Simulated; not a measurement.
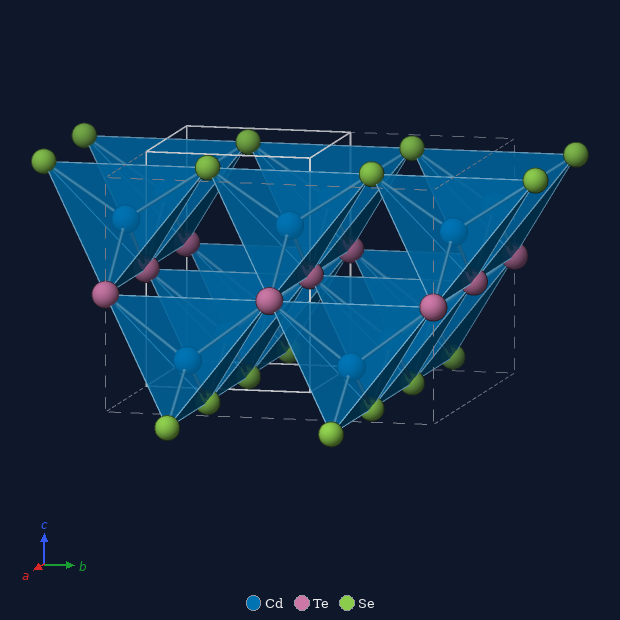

Polyhedra are drawn about Cd (bonds: Cd–Se below 3 Å and Cd–Te below 3.2 Å); other atoms are plain spheres.

Cd₂TeSe (space group P-4m2, No. 115). Coordinates: the input geometry of an electronic-structure calculation (not necessarily at equilibrium).

What figure surrounds each Cd atom, and what does it share with the other drawn polyhedra?

Cd: CdTe2Se2 tetrahedron, sharing corners with twelve neighbours.

How do these polyhedra hang together as a whole?

They form a three-dimensional framework of corner-sharing tetrahedra.

The PBE single point behind this (4 atoms in its input) needed 25 s of wall time on one thread (processor not recorded). The program was a development build.
